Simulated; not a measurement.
**What a change does: single-point calculation on Cu**

System: Cu (P6₃/mmc, 2 atoms in the cell).
Method of run 1: DFT PBEsol, scalar-relativistic, plane waves, PAW, no spin polarisation.

The structure derives from a Materials Project entry. Text and figures count atoms from 1; the logs count them from 0 in places.

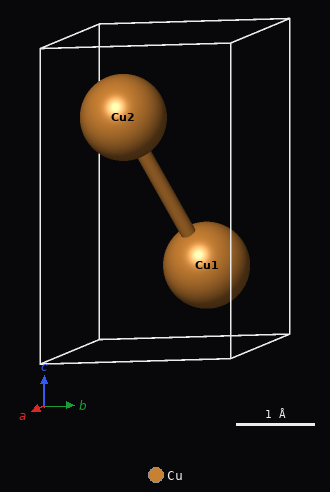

Figure 1. The input geometry (ball-and-stick view of the cell of the calculation, seen slightly off an axis; atoms are numbered from 1 in the order of the input). Near neighbours in the crystal (not all of them lie inside the picture): Cu has 12 Cu at 2.52 Å.

Input, run 1:
```yaml
crystal:
  lattice:
    - [2.5205910253, 0.0, 0.0]
    - [-1.2602955127, 2.1828958605, 0.0]
    - [0.0, 0.0, 4.1165232668]
  atoms:
    - { symbol: Cu, position: [0.3333333333, 0.6666666667, 0.25] }
    - { symbol: Cu, position: [0.6666666667, 0.3333333333, 0.75] }
basis:
  ecutwfc: 420
kpoints:
  mp_grid: { grid: [15, 15, 9] }
hamiltonian:
  xc: pbesol
scf:
  occupations: { method: gaussian, width: 0.1 }
output:
  forces: true
  stress: true
  eigenvalues: true
  write_density: true
  write_potential: true
  elf: true
  volumetric_format: npy
```

Launched with:
```bash
dft run input.yaml --threads 1 --pin off --max-ram 2560MiB --backend cpu --events-out ev --progress --plain --runs-dir out
```

Hardware: 1 thread of Arm Neoverse V1, 24 GiB of memory available, shared host.

Output, shortened to warnings, some set-up lines, iterations and results (run 1):
```
Basis set: ecut = 420 eV, 451 PW (Γ), exchange–correlation on 36×36×60 points (8 copies of the dense FFT grid, shifted against one another)
Symmetry: 24 space group operations
k-points: 135 of 2025
Initial density: superposition of atomic densities (neutral atoms: chi_scale 0, normalization atom), corrected by the library's trained network
[...]
SCF iter   1: F=—  HF=-13177.547121 eV  |F-HF|=—  |Δ(HF+E_count)|=         —  Δρ=2.23e-2  dr2=5.83e-2  ethr=1.77e-3  ⟨swp⟩=4.9  Hψ=11390  notcnv=0
SCF iter   2: F=—  HF=-13177.534743 eV  |F-HF|=—  |Δ(HF+E_count)|=   1.24e-2  Δρ=5.55e-3  dr2=3.98e-3  ethr=1.53e-4  ⟨swp⟩=2.5  Hψ=5740  notcnv=0  defer=21
SCF iter   3: F=—  HF=-13177.533937 eV  |F-HF|=—  |Δ(HF+E_count)|=   8.06e-4  Δρ=1.46e-3  dr2=2.72e-4  ethr=1.05e-5  ⟨swp⟩=1.1  Hψ=3092  notcnv=0  defer=21
SCF iter   4: F=—  HF=-13177.533838 eV  |F-HF|=—  |Δ(HF+E_count)|=   9.85e-5  Δρ=8.22e-5  dr2=5.68e-7  ethr=7.16e-7  ⟨swp⟩=2.5  Hψ=4466  notcnv=0  defer=21
SCF iter   5: F=—  HF=-13177.533841 eV  |F-HF|=—  |Δ(HF+E_count)|=   2.45e-6  Δρ=8.78e-6  dr2=3.79e-9  ethr=1.50e-9  ⟨swp⟩=2.0  Hψ=4671  notcnv=0  defer=21
SCF iter   6: F=-13177.533841 eV  HF=-13177.533841 eV  |F-HF|=1.82e-11  |Δ(HF+E_count)|=   1.10e-8  Δρ=5.75e-7  dr2=3.38e-11  ethr=9.97e-12  ⟨swp⟩=4.9  Hψ=17558  notcnv=0
SCF 1 converged in 6 iterations: F = -13177.533841 eV  dr2 = 3.38e-11
SCF converged after 6 iterations
Free energy (F): -13177.533841 eV
Harris-Foulkes:  -13177.533841 eV  (|F-HF|=1.82e-11)
Internal energy: -13177.530811 eV  (E = F + TS)
E sigma→0 (E₀):  -13177.532326 eV
Entropy (-TS):   -0.003030 eV (-1.515 meV/atom)
Fermi energy:    17.491709 eV
--- Per-component energies (eV) ---
  E_band       = -691.873006
  E_kinetic    = 601.258519
  E_local      = -7944.106641  (includes V_loc(G=0)·N_el)
  E_nonlocal   = 782.057585
  E_hartree    = 3498.719751
  E_xc         = -178.798813
  E_vxc        = -231.773396  (∫ρ·V_xc dr)
  E_paw        = -3251.540172  (= ΣΔE_a)
  E_vpaw       = -896.749726  (= ΣTr[D̂ρ^β])
  E_aug_tail   = 0.000499  (compensation charges beyond the density's cutoff)
  E_ewald      = -6685.533946
  E_core_change = 0.412404  (= ΣΔE_core)
  E_smearing   = -0.003030  (= −TS)
  E_closure    = -0.000000  (closes the sum)
  Σ components = -13177.533841   (vs F -13177.533841, Δ=0.00e0)
--- Forces (eV/Å), atoms counted from 1 ---
  atom   1  Cu    -0.00000000    -0.00000000     0.00000000
  atom   2  Cu     0.00000000     0.00000000     0.00000000
  max |Σ_I F_I| component: 2.31e-18 eV/Å
--- Stress (GPa, compression-positive) ---
       -0.959737       0.000000       0.000000
        0.000000      -0.959737       0.000000
        0.000000       0.000000       1.635876
  P = ⅓ Tr σ = -0.0945 GPa (-0.945 kbar)
```

For run 2 the input was changed thus:
```diff
+  dispersion: d3bj
+  mixing: { preconditioner: kerker }
-  write_density: true
-  write_potential: true
-  elf: true
-  volumetric_format: npy
```

What does this change do to the results?

The total energies belong to different models, so their difference says nothing on which is more stable or more accurate. The pressure goes from −0.09 to −7.89 GPa. The dispersion correction adds attraction between all atoms, which pulls the cell inwards and lowers the pressure. The SCF takes 7 iterations against 6.

Output, shortened to warnings, some set-up lines, iterations and results (run 2):
```
Basis set: ecut = 420 eV, 451 PW (Γ), exchange–correlation on 36×36×60 points (8 copies of the dense FFT grid, shifted against one another)
Symmetry: 24 space group operations
k-points: 135 of 2025
Initial density: superposition of atomic densities (neutral atoms: chi_scale 0, normalization atom), corrected by the library's trained network
[...]
SCF iter   1: F=—  HF=-13178.640970 eV  |F-HF|=—  |Δ(HF+E_count)|=         —  Δρ=2.23e-2  dr2=5.83e-2  ethr=1.77e-3  ⟨swp⟩=4.9  Hψ=11390  notcnv=0
SCF iter   2: F=—  HF=-13178.634971 eV  |F-HF|=—  |Δ(HF+E_count)|=   6.00e-3  Δρ=1.08e-2  dr2=1.23e-2  ethr=1.53e-4  ⟨swp⟩=2.1  Hψ=6202  notcnv=0  defer=21
SCF iter   3: F=—  HF=-13178.627988 eV  |F-HF|=—  |Δ(HF+E_count)|=   6.98e-3  Δρ=2.72e-3  dr2=1.01e-3  ethr=3.23e-5  ⟨swp⟩=2.0  Hψ=5521  notcnv=0  defer=21
SCF iter   4: F=—  HF=-13178.627639 eV  |F-HF|=—  |Δ(HF+E_count)|=   3.49e-4  Δρ=4.18e-4  dr2=1.05e-5  ethr=2.65e-6  ⟨swp⟩=2.3  Hψ=4139  notcnv=0  defer=21
SCF iter   5: F=—  HF=-13178.627690 eV  |F-HF|=—  |Δ(HF+E_count)|=   5.11e-5  Δρ=1.43e-4  dr2=2.44e-6  ethr=2.77e-8  ⟨swp⟩=2.0  Hψ=5656  notcnv=0  defer=21
SCF iter   6: F=—  HF=-13178.627691 eV  |F-HF|=—  |Δ(HF+E_count)|=   4.79e-7  Δρ=2.91e-5  dr2=1.58e-7  ethr=6.41e-9  ⟨swp⟩=2.0  Hψ=4496  notcnv=0  defer=21
SCF iter   7: F=-13178.627690 eV  HF=-13178.627690 eV  |F-HF|=2.76e-9  |Δ(HF+E_count)|=   2.74e-8  Δρ=5.62e-6  dr2=6.99e-9  ethr=2.63e-10  ⟨swp⟩=4.5  Hψ=10483  notcnv=0
SCF 1 converged in 7 iterations: F = -13178.627690 eV  dr2 = 6.99e-9
SCF converged after 7 iterations
Free energy (F): -13178.627690 eV
Harris-Foulkes:  -13178.627690 eV  (|F-HF|=2.76e-9)
Internal energy: -13178.624661 eV  (E = F + TS)
E sigma→0 (E₀):  -13178.626176 eV
Entropy (-TS):   -0.003030 eV (-1.515 meV/atom)
Fermi energy:    17.491689 eV
--- Per-component energies (eV) ---
  E_band       = -691.874203
  E_kinetic    = 601.258443
  E_local      = -7944.110339  (includes V_loc(G=0)·N_el)
  E_nonlocal   = 782.058222
  E_hartree    = 3498.722883
  E_xc         = -178.798693
  E_vxc        = -231.773238  (∫ρ·V_xc dr)
  E_paw        = -3251.540287  (= ΣΔE_a)
  E_vpaw       = -896.750429  (= ΣTr[D̂ρ^β])
  E_aug_tail   = 0.000499  (compensation charges beyond the density's cutoff)
  E_ewald      = -6685.533946
  E_disp       = -1.093850  (pairwise vdW)
  E_core_change = 0.412404  (= ΣΔE_core)
  E_smearing   = -0.003030  (= −TS)
  E_closure    = -0.000000  (closes the sum)
  Σ components = -13178.627690   (vs F -13178.627690, Δ=0.00e0)
--- Forces (eV/Å), atoms counted from 1 ---
  atom   1  Cu    -0.00000000     0.00000000     0.00000000
  atom   2  Cu     0.00000000     0.00000000     0.00000000
  max |Σ_I F_I| component: 0.00e0 eV/Å
--- Stress (GPa, compression-positive) ---
       -8.756635       0.000000       0.000000
        0.000000      -8.756635       0.000000
        0.000000       0.000000      -6.150829
  P = ⅓ Tr σ = -7.8880 GPa (-78.880 kbar)
```

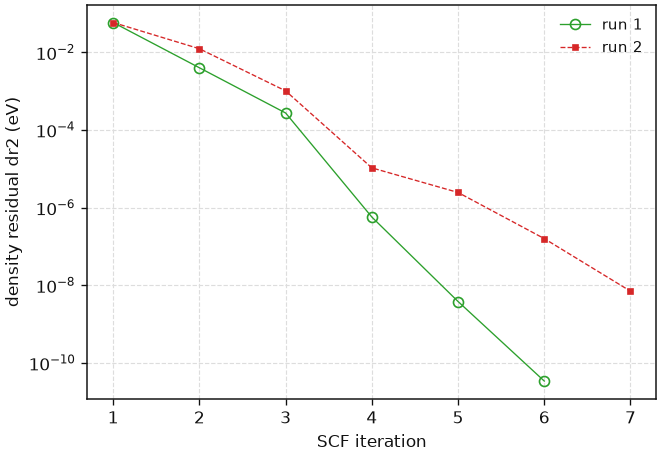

Figure 2. Convergence of the two runs: density residual dr2 against the SCF iteration. Run 1 takes 6 iterations in all, and run 2 takes 7.

The two runs side by side:

| quantity | run 1 | run 2 |
| --- | --- | --- |
| outcome | converged | converged |
| free energy per atom (eV) | −6588.7669 | −6589.3138 |
| energy per atom, smearing taken to zero (eV) | −6588.7662 | −6589.3131 |
| gap on the mesh (eV) | 0.00 | 0.00 |
| pressure (GPa) | −0.09 | −7.89 |
| largest force (eV/Å) | 0.000 | 0.000 |
| SCF iterations | 6 | 7 |
| irreducible k-points | 135 | 135 |
| plane waves at Γ | 451 | 451 |
| wall time (shared host) | 4.5 s | 3.6 s |

For run 2: The cell is under a tension of 7.9 GPa at this level, so it is not at its volume of zero pressure.
